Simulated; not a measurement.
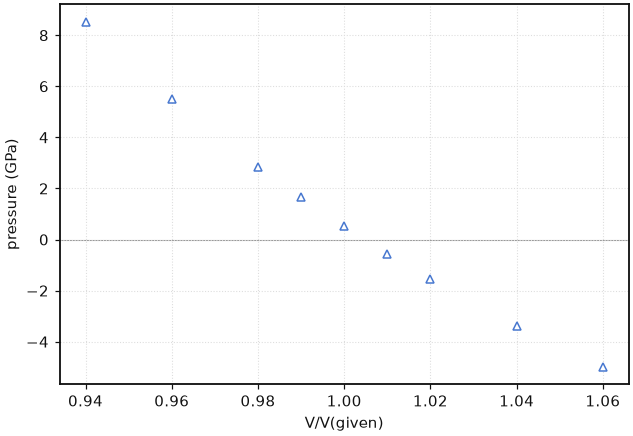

The picture above shows the pressure against V/V(given).

Calculation: periodic Kohn-Sham DFT of a crystal at fixed atoms, scaled to the stated factor times the given cell; pressure positive in compression. Level: PBEsol.

### For which of these solids was it computed?
A. In₂Pt, Fm-3m (No. 225), 21.5 Å³/atom
B. Na₂S, Fm-3m (No. 225), 23.2 Å³/atom
C. ZnS, P6_3mc (No. 186), 19.6 Å³/atom

A, In₂Pt: pressure from −5.0 GPa to 8.5 GPa. The others give: Na₂S, pressure from −1.332 GPa to 1.666 GPa; ZnS, pressure from −3.886 GPa to 3.877 GPa.

For In₂Pt, limits of the calculation: no spin-orbit coupling on heavy atoms.

For ZnS, limits of the calculation: the atomic fractions, and in a volume scan the shape, are frozen while scaling, which makes layered, chain and framework solids too stiff.

Cost: 19 timed runs behind this (inputs of 3 to 4 atoms) took 3.5 to 24 s of wall time each (median 12 s), on one thread of AMD EPYC 9R45 (Zen 5) or Intel Xeon 6975P-C (Granite Rapids). The hosts were shared, and the program was a development build.
